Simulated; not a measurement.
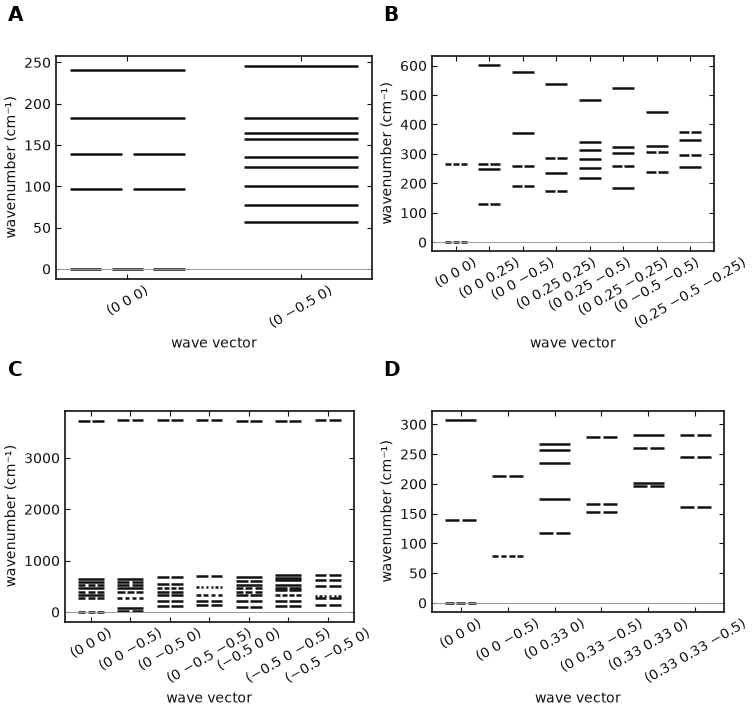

Each panel shows the phonon frequencies at several wave vectors (in fractions of the reciprocal vectors of the given cell) for one of these solids: Al, P6_3/mmc (No. 194), 16.7 Å³/atom; LiF, Fm-3m (No. 225), 8.4 Å³/atom; LiHO, P2_1/m (No. 11), 9.8 Å³/atom; ZrSe₂, P-3m1 (No. 164), 28.7 Å³/atom.

Calculation: harmonic phonon frequencies at the irreducible points of a q mesh with atoms at rest in the given cell, q in fractions of the reciprocal cell vectors, no long-range term at q = 0, imaginary frequencies are negative, the first points where there are many; plane waves with PAW datasets. Level: PBE, no spin polarisation.

> Match the panels to the solids.

A is ZrSe₂ (modes from 0.0 to 245.7 cm⁻¹); B is LiF (modes from 0.0 to 603.1 cm⁻¹); C is LiHO (modes from 0.0 to 3740.1 cm⁻¹); D is Al (modes from 0.0 to 307.4 cm⁻¹).

For Al, limits of the calculation: metal sensitive to the k mesh; structure snapped to symmetry.

For ZrSe₂, limits of the calculation: a crossing between the sampled k points may be missed; field response not converged on the k mesh; vibrations at or below zero.

Run times: 4 timed runs behind this (PBE phonon) needed 32 s to 13 min of wall time each, on 1 to 4 threads of various Arm Neoverse and Intel Xeon processors. Launch command of the longest: `dft run input.yaml --threads 1 --pin off --max-ram 2560MiB --backend cpu --events-out ev --progress --plain --runs-dir out`. The hosts were shared with other jobs. The program was a development build.
